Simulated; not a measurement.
System: TiRh (space group Pm-3m).

Method: plane-wave DFT, no spin polarisation; energies at scaled volumes of the given cell, shape and fractions fixed, counted from the fit's minimum, third-order Birch-Murnaghan fit. All runs: no spin polarisation.

- k mesh: 9×9×9
- occupations: Fermi–Dirac
- smearing width: 0.05 eV
- potentials: built-in PAW

Settings that differ: r2SCAN: density cutoff 2000 eV, wave cutoff 500 eV; PBEsol: density cutoff 1680 eV, wave cutoff 420 eV.

Predict the pressure against volume, with one curve for each functional. The cases: r2SCAN; PBEsol.

The fitted equilibrium volumes, smallest first, are PBEsol 14.490, r2SCAN 14.767 Å³/atom. The fitted bulk moduli, smallest first, are r2SCAN 203.2, PBEsol 207.5 GPa. For r2SCAN, the pressure falls from 8.52 GPa at volume 14.21 Å³/atom to −13.84 GPa at 16.02 Å³/atom, and changes sign near 14.77 Å³/atom. For PBEsol, the pressure falls from 4.25 GPa at volume 14.21 Å³/atom to −16.68 GPa at 16.02 Å³/atom, and changes sign near 14.49 Å³/atom.

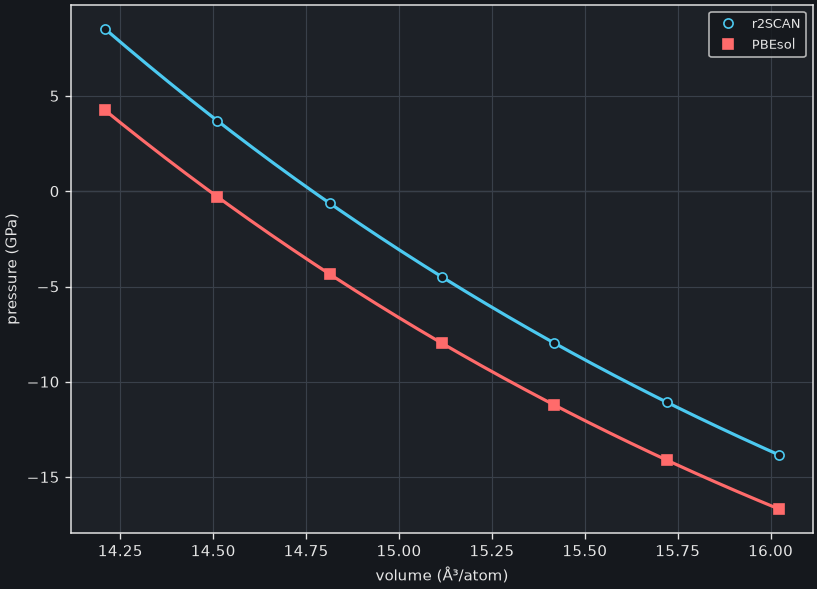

Run times: 16 timed runs behind this (inputs of 2 atoms) took 1 to 13 s of wall time each (median 1.7 s), on 1 to 2 threads of Arm Neoverse V1 or Intel Xeon at 2.3 GHz. The hosts were shared with other jobs. The program was a development build.
